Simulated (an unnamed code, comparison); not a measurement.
System: NbAs₂ (monoclinic OsGe2-type), space group C2/m (No. 12).

Computed with the unnamed code: density functional and related methods for the ideal system with static nuclei, beside a published experiment.

The measurement: powder XRD, Rietveld refinement; grown by chemical vapour transport.

Settings: LDA: 420 eV, k mesh 12×12×6, own relaxed cell; PBE: 420 eV, k mesh 12×12×6, own relaxed cell; PBE+D3(BJ): 420 eV, k mesh 12×12×6, own relaxed cell; PBEsol: 420 eV, k mesh 12×12×6, own relaxed cell; r2SCAN: 500 eV, k mesh 12×12×6, own relaxed cell.

Describe the result: the lattice constant a (C2/m, standard setting) by several levels of theory beside the measured value. The cases: LDA; PBE; PBE+D3(BJ); PBEsol; r2SCAN.

The measured value is 9.4017 ± 0.0002 Å. Nearest: r2SCAN. From nearest to farthest: r2SCAN 9.374 (−0.3 %); PBE 9.436 (+0.4 %); PBE+D3(BJ) 9.336 (−0.7 %); PBEsol 9.334 (−0.7 %); LDA 9.275 (−1.4 %) (values in Å). The measurement lies within the span of the levels: LDA falls short and PBE overshoots, the usual pattern of over- and underbinding.

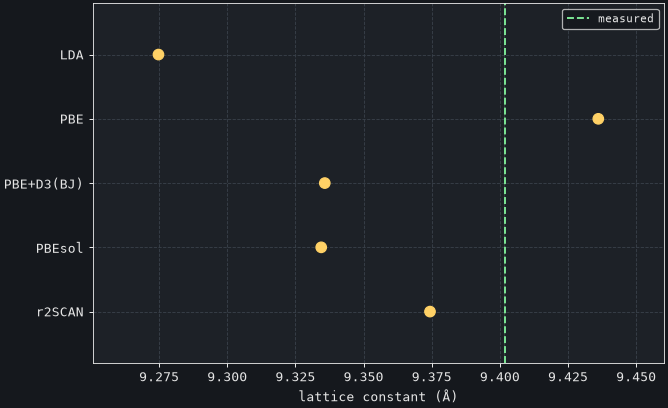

Note: about the measurement: possible arsenic vacancies in the samples; measurement temperature not stated; about the measurement and the calculation: same cell edge in the same C2/m setting; measured at unstated temperature, computed with static nuclei; runs made as convergence tests (coarser mesh, lower cutoff, thinner slab) are left out here.

Notes kept with the whole set of runs made for this paper; some concern runs or levels that aren't shown here:
- Warning in the output of PBE, cutoff lowered to 240 eV probe on 6×6×4, PBE, cutoff lowered to 240 eV relax on 12×12×6, PBE, cutoff lowered to 240 eV tightm on 12×12×6: Warning: basis.ecutwfc = 240 eV is below the records' recommended 420 eV, and the density's cutoff is lower with it unless basis.ecutrho_ratio is high enough to keep the records' density cutoff: compare with a run at a higher cutoff
- The levels marked 'coarse k mesh' or 'cutoff lowered' are unconverged on purpose, to show what the saving costs.
- The runs used are flagged as follows: the cutoff lies below the one recommended for the datasets (PBE, cutoff lowered to 240 eV probe on 6×6×4, PBE, cutoff lowered to 240 eV relax on 12×12×6, PBE, cutoff lowered to 240 eV tightm on 12×12×6).
- The levels differ in their occupations: smearing of 0.15 eV for PBE, coarse k mesh, PBE, cutoff lowered to 240 eV, PBE, PBEsol; smearing of 0.1 eV for LDA, PBE+D3(BJ), r2SCAN.

Wall times with 6 atoms in the input, where recorded: PBEsol single point, 3.6 s on 4 threads; PBE single point (2 runs), 3.4 to 6.8 s each on 2 threads; PBE+D3(BJ) cell relaxation, 92 s on 4 threads; PBE cell relaxation (5 runs), 23 s to 7.1 min each on 2 to 4 threads; PBEsol cell relaxation (2 runs), 1.8 to 2.2 min each on 4 threads; LDA cell relaxation, 2.1 min on 4 threads; r2SCAN cell relaxation, 3.7 min on 4 threads. They ran on various Arm Neoverse and Intel Xeon processors. Launch command of the longest: `dft run input.yaml --threads 2 --pin off --max-ram 5120MiB --backend cpu --events-out ev --progress --plain --runs-dir out`. Each time covers all that its run computed. The hosts were shared, and the unnamed code was a development build.
